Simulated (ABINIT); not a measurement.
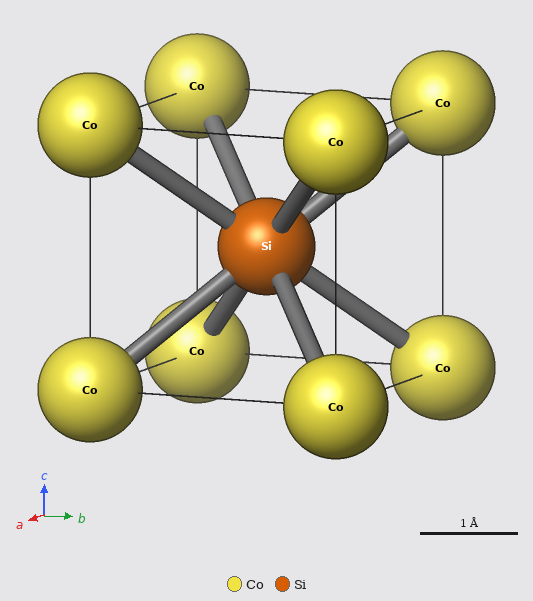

**Figure 1.** The structure (ball-and-stick view of the cell of the calculation, seen slightly off an axis).

## CoSi: single-point calculation

- system: CoSi (Pm-3m, 2 atoms in the cell)
- method: Kohn-Sham DFT of a periodic cell, PBEsol, PseudoDojo NC SR PBEsol v0.4.1 standard, spin-polarised (ABINIT 10.8.3)

The structure derives from a Materials Project entry.

## Input file
```
# Pseudopotentials
pp_dirpath "./"
pseudos "Co.upf, Si.upf"

# Structure
acell 3*1.0 Angstrom
rprim
     2.7813340000     0.0000000000     0.0000000000
     0.0000000000     2.7813340000     0.0000000000
     0.0000000000     0.0000000000     2.7813340000
ntypat 2
znucl 27 14
natom 2
typat 1 2
xred
     0.0000000000     0.0000000000     0.0000000000
     0.5000000000     0.5000000000     0.5000000000

# Plane-wave basis
ecut 42.0

# k points
kptopt 1
ngkpt 8 8 8
nshiftk 1
shiftk 0.0 0.0 0.0

# Exchange and correlation
ixc -116133

# Bands and occupations
nband 15
occopt 3
tsmear 0.00183747

# Spin
nsppol 2
spinat
     0.0000000000     0.0000000000     2.0000000000
     0.0000000000     0.0000000000     0.0000000000

# SCF cycle
nstep 100
tolvrs 1.0e-10

# Output
iomode 3
prtwf 0
prteig 0
prtebands 0
enunit 1
prtden 1
prtvha 1
prtvclmb 1
prtpot 1
```

Machine: 1 thread of Intel Xeon @ 2.50GHz (Skylake/Cascade Lake), 32 GiB of memory available, shared host.

Command:
```bash
abinit run.abi > log 2>&1
```

## Output
```
.Version 10.8.3 of ABINIT
 Symmetries : space group Pm -3 m (#221); Bravais cP (primitive cubic)
================================================================================
 Values of the parameters that define the memory need of the present run
     intxc =       0    ionmov =       0      iscf =       7    lmnmax =       6
     lnmax =       6     mgfft =      32  mpssoang =       3    mqgrid =    3001
     natom =       2  nloc_mem =       1    nspden =       2   nspinor =       1
    nsppol =       2      nsym =      48    n1xccc =    2501    ntypat =       2
    occopt =       3   xclevel =       2
       mpw =        1900          nfft =       32768          nkpt =          35
================================================================================
================================================================================

--------------------------------------------------------------------------------
------------- Echo of variables that govern the present computation ------------
--------------------------------------------------------------------------------
 -outvars: echo values of preprocessed input variables --------
            acell      1.8897261259E+00  1.8897261259E+00  1.8897261259E+00 Bohr
              amu      5.89332000E+01  2.80855000E+01
             ecut      4.20000000E+01 Hartree
           enunit           1
              ixc     -116133
         kptrlatt        8    0    0      0    8    0      0    0    8
          kptrlen      4.20476762E+01
            natom           2
            nband          15
            ngfft          32      32      32
             nkpt          35
           nspden           2
           nsppol           2
            nstep         100
             nsym          48
           ntypat           2
           occopt           3
        prtebands           0
           prteig           0
           prtpot           1
         prtvclmb           1
           prtvha           1
            prtwf           0
            rprim      2.7813340000E+00  0.0000000000E+00  0.0000000000E+00
                       0.0000000000E+00  2.7813340000E+00  0.0000000000E+00
                       0.0000000000E+00  0.0000000000E+00  2.7813340000E+00
          spgroup         221
           spinat      0.0000000000E+00  0.0000000000E+00  2.0000000000E+00
                       0.0000000000E+00  0.0000000000E+00  0.0000000000E+00
           tolvrs      1.00000000E-10
           tsmear      1.83747000E-03 Hartree
            typat      1  2
           xangst      0.0000000000E+00  0.0000000000E+00  0.0000000000E+00
                       1.3906670000E+00  1.3906670000E+00  1.3906670000E+00
            xcart      0.0000000000E+00  0.0000000000E+00  0.0000000000E+00
                       2.6279797623E+00  2.6279797623E+00  2.6279797623E+00
             xred      0.0000000000E+00  0.0000000000E+00  0.0000000000E+00
                       5.0000000000E-01  5.0000000000E-01  5.0000000000E-01
            znucl       27.00000   14.00000

================================================================================

 chkinp: Checking input parameters for consistency.

================================================================================
== DATASET  1 ==================================================================

--- !DatasetInfo
iteration_state: {dtset: 1, }
dimensions: {natom: 2, nkpt: 35, mband: 15, nsppol: 2, nspinor: 1, nspden: 2, mpw: 1900, }
cutoff_energies: {ecut:  42.0, pawecutdg:  -1.0, }
electrons: {nelect:   2.10000000E+01, charge:   0.00000000E+00, occopt:   3.00000000E+00, tsmear:   1.83747000E-03, }
meta: {optdriver: 0, ionmov: 0, optcell: 0, iscf: 7, paral_kgb: 0, }
...

 Real(R)+Recip(G) space primitive vectors, cartesian coordinates (Bohr,Bohr^-1):
 R(1)=  5.2559595  0.0000000  0.0000000  G(1)=  0.1902602  0.0000000  0.0000000
 R(2)=  0.0000000  5.2559595  0.0000000  G(2)=  0.0000000  0.1902602  0.0000000
 R(3)=  0.0000000  0.0000000  5.2559595  G(3)=  0.0000000  0.0000000  0.1902602
 Unit cell volume ucvol=  1.4519646E+02 bohr^3
 Angles (23,13,12)=  9.00000000E+01  9.00000000E+01  9.00000000E+01 degrees

 getcut: wavevector=  0.0000  0.0000  0.0000  ngfft=  32  32  32
         ecut(hartree)=     42.000   => boxcut(ratio)=   2.08693

--- Pseudopotential description ------------------------------------------------
- pspini: atom type   1  psp file is ./Co.upf
12 -116133 2 -1 1388                          pspcod,pspxc,lmax,lloc,mmax
     nproj     2     2     2

- pspini: atom type   2  psp file is ./Si.upf
12 -116133 2 -1 1510                          pspcod,pspxc,lmax,lloc,mmax
     nproj     2     2     2

   5.59814220E+02                                ecore*ucvol(ha*bohr**3)
--------------------------------------------------------------------------------

================================================================================

--- !BeginCycle
iteration_state: {dtset: 1, }
solver: {iscf: 7, nstep: 100, nline: 4, wfoptalg: 0, }
tolerances: {tolvrs: 1.00E-10, }
...

     iter   Etot(hartree)      deltaE(h)  residm     vres2   difmagsph maxmagsph
 ETOT  1  -156.75772324698    -1.568E+02 3.409E-01 7.049E+01 6.251E-01 6.251E-01
 ETOT  2  -156.56202963827     1.957E-01 9.578E-02 3.489E+03 4.062E-01 2.189E-01
 ETOT  3  -156.96804637466    -4.060E-01 1.813E-02 8.858E+02 1.306E-01 3.495E-01
 ETOT  4  -157.07132719463    -1.033E-01 2.999E-03 1.678E+02 5.162E-02 4.012E-01
 ETOT  5  -157.09490436316    -2.358E-02 1.778E-03 1.847E+01 7.113E-02 4.723E-01
 ETOT  6  -157.09746216589    -2.558E-03 8.156E-04 8.613E-01 4.049E-02 4.318E-01
 ETOT  7  -157.09760043474    -1.383E-04 5.081E-04 3.501E-03 1.980E-02 4.120E-01
 ETOT  8  -157.09761431099    -1.388E-05 3.136E-04 3.121E-03 2.042E-02 3.916E-01
 ETOT  9  -157.09762972680    -1.542E-05 2.592E-04 2.429E-02 3.600E-02 3.556E-01
 ETOT 10  -157.09763754946    -7.823E-06 1.109E-04 4.728E-03 2.821E-02 3.274E-01
 ETOT 11  -157.09763808807    -5.386E-07 1.391E-04 8.986E-04 5.495E-03 3.329E-01
 ETOT 12  -157.09763830366    -2.156E-07 5.344E-05 6.197E-07 2.613E-03 3.303E-01
 ETOT 13  -157.09763830563    -1.973E-09 7.259E-05 2.276E-08 4.599E-04 3.298E-01
 ETOT 14  -157.09763830563    -3.212E-12 2.624E-05 3.906E-09 3.388E-06 3.298E-01
 ETOT 15  -157.09763830564    -4.690E-12 3.720E-05 4.003E-11 6.534E-06 3.298E-01

 At SCF step   15       vres2   =  4.00E-11 < tolvrs=  1.00E-10 =>converged.

 Cartesian components of stress tensor (hartree/bohr^3)
  sigma(1 1)=  3.13826083E-04  sigma(3 2)=  0.00000000E+00
  sigma(2 2)=  3.13826083E-04  sigma(3 1)=  0.00000000E+00
  sigma(3 3)=  3.13826083E-04  sigma(2 1)=  0.00000000E+00

--- !ResultsGS
iteration_state: {dtset: 1, }
comment   : Summary of ground state results
lattice_vectors:
- [  5.2559595,   0.0000000,   0.0000000, ]
- [  0.0000000,   5.2559595,   0.0000000, ]
- [  0.0000000,   0.0000000,   5.2559595, ]
lattice_lengths: [   5.25596,    5.25596,    5.25596, ]
lattice_angles: [ 90.000,  90.000,  90.000, ] # degrees, (23, 13, 12)
lattice_volume:   1.4519646E+02
convergence: {deltae: -4.690E-12, res2:  4.003E-11, residm:  3.720E-05, diffor: null, }
etotal    :  -1.57097638E+02
entropy   :   0.00000000E+00
fermie    :   4.62127819E-01
cartesian_stress_tensor: # hartree/bohr^3
- [  3.13826083E-04,   0.00000000E+00,   0.00000000E+00, ]
- [  0.00000000E+00,   3.13826083E-04,   0.00000000E+00, ]
- [  0.00000000E+00,   0.00000000E+00,   3.13826083E-04, ]
pressure_GPa:  -9.2331E+00
xred      :
- [  0.0000E+00,   0.0000E+00,   0.0000E+00, Co]
- [  5.0000E-01,   5.0000E-01,   5.0000E-01, Si]
cartesian_forces: # hartree/bohr
- [ -0.00000000E+00,  -0.00000000E+00,  -0.00000000E+00, ]
- [ -0.00000000E+00,  -0.00000000E+00,  -0.00000000E+00, ]
force_length_stats: {min:   0.00000000E+00, max:   0.00000000E+00, mean:   0.00000000E+00, }
...

 Integrated electronic and magnetization densities in atomic spheres:
 ------------------------------------------------------------------------------------------------------------
 Radius=ratsph(iatom), smearing ratsm=  0.0000. Diff(up-dn)=approximate z local magnetic moment.
    Atom    Radius    up_density   dn_density  Total(up+dn)  Diff(up-dn)
    1 Co   2.00000     7.880192     7.550391     15.430583     0.329801
    2 Si   2.00000     0.879200     0.880700      1.759900    -0.001500
 ------------------------------------------------------------------------------------------------------------
  Sum:                 8.759392     8.431091     17.190483     0.328300
 Total magnetization (from the atomic spheres):                0.328300
 Total magnetization (exact up - dn):                          0.318562

================================================================================

 ----iterations are completed or convergence reached----

 Mean square residual over all n,k,spin=   96.265E-09; max=  37.201E-06
 reduced coordinates (array xred) for    2 atoms
       0.000000000000      0.000000000000      0.000000000000
       0.500000000000      0.500000000000      0.500000000000
 rms dE/dt=  0.0000E+00; max dE/dt=  0.0000E+00; dE/dt below (all hartree)
    1       0.000000000000      0.000000000000      0.000000000000
    2       0.000000000000      0.000000000000      0.000000000000

 cartesian coordinates (angstrom) at end:
    1      0.00000000000000     0.00000000000000     0.00000000000000
    2      1.39066700000000     1.39066700000000     1.39066700000000

 cartesian forces (hartree/bohr) at end:
    1     -0.00000000000000    -0.00000000000000    -0.00000000000000
    2     -0.00000000000000    -0.00000000000000    -0.00000000000000
 frms,max,avg= 0.0000000E+00 0.0000000E+00   0.000E+00  0.000E+00  0.000E+00 h/b

 cartesian forces (eV/Angstrom) at end:
    1     -0.00000000000000    -0.00000000000000    -0.00000000000000
    2     -0.00000000000000    -0.00000000000000    -0.00000000000000
 frms,max,avg= 0.0000000E+00 0.0000000E+00   0.000E+00  0.000E+00  0.000E+00 e/A
 length scales=  1.889726125908  1.889726125908  1.889726125908 bohr
              =  1.000000000000  1.000000000000  1.000000000000 angstroms
 Fermi (or HOMO) energy (eV) =  12.57514   Average Vxc (eV)= -13.32480
 Eigenvalues (   eV  ) for nkpt=  35  k points, SPIN UP:
 kpt#   1, nband= 15, wtk=  0.00195, kpt=  0.0000  0.0000  0.0000 (reduced coord)
 -82.47201  -45.90064  -45.90064  -45.90064   -1.67224    8.60182    8.60182   11.14804
  11.14804   11.14804   15.55922   15.55922   15.55922   20.10590   20.10590
 prteigrs : prtvol=0 or 1, do not print more k-points.

 Eigenvalues (   eV  ) for nkpt=  35  k points, SPIN DOWN:
 kpt#   1, nband= 15, wtk=  0.00195, kpt=  0.0000  0.0000  0.0000 (reduced coord)
 -82.14492  -45.55584  -45.55584  -45.55584   -1.67079    8.93912    8.93912   11.38178
  11.38178   11.38178   15.56152   15.56152   15.56152   20.25276   20.25276
 prteigrs : prtvol=0 or 1, do not print more k-points.

--- !EnergyTerms
iteration_state     : {dtset: 1, }
comment             : Components of total free energy in Hartree
kinetic             :  6.95724916777188E+01
hartree             :  4.94193328978515E+01
xc                  : -2.94977132550000E+01
Ewald energy        : -9.26984900274280E+01
psp_core            :  3.85556375934141E+00
local_psp           : -1.39328442188927E+02
non_local_psp       : -1.84197208478355E+01
internal            : -1.57096977984279E+02
'-kT*entropy'       : -6.60321359952536E-04
total_energy        : -1.57097638305639E+02
total_energy_eV     : -4.27484451426615E+03
band_energy         : -1.21033029774419E+01
...

 Cartesian components of stress tensor (hartree/bohr^3)
  sigma(1 1)=  3.13826083E-04  sigma(3 2)=  0.00000000E+00
  sigma(2 2)=  3.13826083E-04  sigma(3 1)=  0.00000000E+00
  sigma(3 3)=  3.13826083E-04  sigma(2 1)=  0.00000000E+00

-Cartesian components of stress tensor (GPa)         [Pressure= -9.2331E+00 GPa]
- sigma(1 1)=  9.23308214E+00  sigma(3 2)=  0.00000000E+00
- sigma(2 2)=  9.23308214E+00  sigma(3 1)=  0.00000000E+00
- sigma(3 3)=  9.23308214E+00  sigma(2 1)=  0.00000000E+00

== END DATASET(S) ==============================================================
================================================================================

 -outvars: echo values of variables after computation  --------
            acell      1.8897261259E+00  1.8897261259E+00  1.8897261259E+00 Bohr
           etotal     -1.5709763831E+02
            fcart     -0.0000000000E+00 -0.0000000000E+00 -0.0000000000E+00
                      -0.0000000000E+00 -0.0000000000E+00 -0.0000000000E+00
            rprim      2.7813340000E+00  0.0000000000E+00  0.0000000000E+00
                       0.0000000000E+00  2.7813340000E+00  0.0000000000E+00
                       0.0000000000E+00  0.0000000000E+00  2.7813340000E+00
           strten      3.1382608338E-04  3.1382608338E-04  3.1382608338E-04
                       0.0000000000E+00  0.0000000000E+00  0.0000000000E+00
           xangst      0.0000000000E+00  0.0000000000E+00  0.0000000000E+00
                       1.3906670000E+00  1.3906670000E+00  1.3906670000E+00
             xred      0.0000000000E+00  0.0000000000E+00  0.0000000000E+00
                       5.0000000000E-01  5.0000000000E-01  5.0000000000E-01
 Calculation completed.
```

## Results in brief

```csv
quantity,value
outcome,converged
space group (tolerance 0.01 Å),Pm-3m (221)
electrons treated,21
free energy,−4274.8445 eV
Fermi energy,12.575 eV
gap on the k-point mesh,none (metallic)
net moment of the cell,0.32 μB
pressure,−9.23 GPa
largest force (length of the vector),under 0.001 eV/Å
wall time,91 s
peak memory,0.09 GiB
```

## Notes

Points of doubt noted for this run: libxc opposed gradients. The cell is under a tension of 9.2 GPa at this level, so it is not at its volume of zero pressure.
